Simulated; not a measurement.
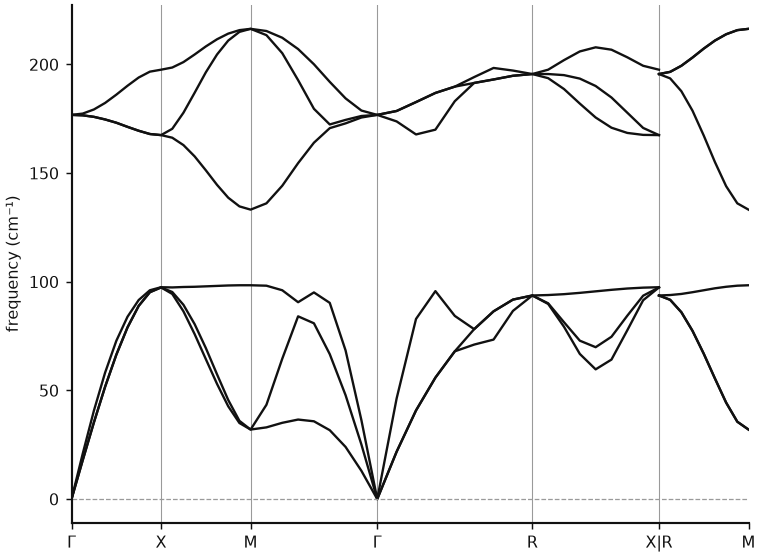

The figure shows the phonon dispersion along Γ–X–M–Γ–R–X|R–M for ScCd, space group Pm-3m (No. 221). Imaginary frequencies are drawn as negative.

Structure:
```yaml
crystal:
  lattice:
    - [3.48597, 0.00000, 0.00000]
    - [0.00000, 3.48597, 0.00000]
    - [0.00000, 0.00000, 3.48597]
  atoms:
    - { symbol: Sc, position: [0.50000, 0.50000, 0.50000] }
    - { symbol: Cd, position: [0.00000, 0.00000, 0.00000] }
```

Method: harmonic phonon frequencies at points of high symmetry, interpolated from the force constants of a q mesh with the long-range term in polar insulators, imaginary frequencies are negative; plane waves with PAW datasets, Γ-centred k mesh. Level: PBEsol, no spin polarisation.

wave cutoff 420 eV; k mesh 12×12×12; occupations Fermi–Dirac; smearing width 0.15 eV; pressure 0 GPa; phonon method linear response; q mesh 2×2×2.

This calculation gives: highest frequency on the path 216.4 cm⁻¹ and lowest frequency at R 93.7 cm⁻¹.

Now the cell is expanded by 2.0 % in volume, to 21.60 Å³/atom. What happens?

The highest frequency on the path falls from 216.4 to 208.6 cm⁻¹ (−3.6 %) and the lowest frequency at R falls from 93.7 to 90.5 cm⁻¹ (−3.4 %). The shift of the highest frequency on the path amounts to a Grüneisen parameter of 1.85.

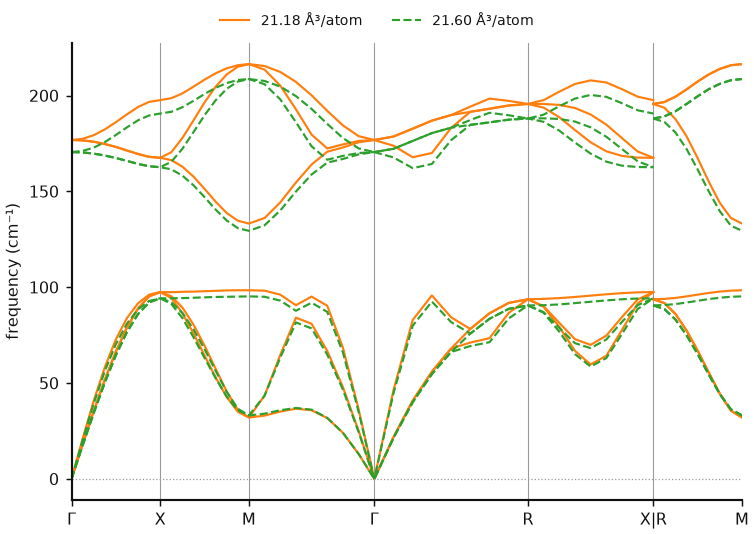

The two results together.

For both, limits of the calculation: levels loosely converged; metal sensitive to the k mesh.

Cost: of two timed runs behind this (PBEsol phonon), the shorter took 81 s of wall time and the longer 82 s, on 2 threads (processor not recorded). The program was a development build.
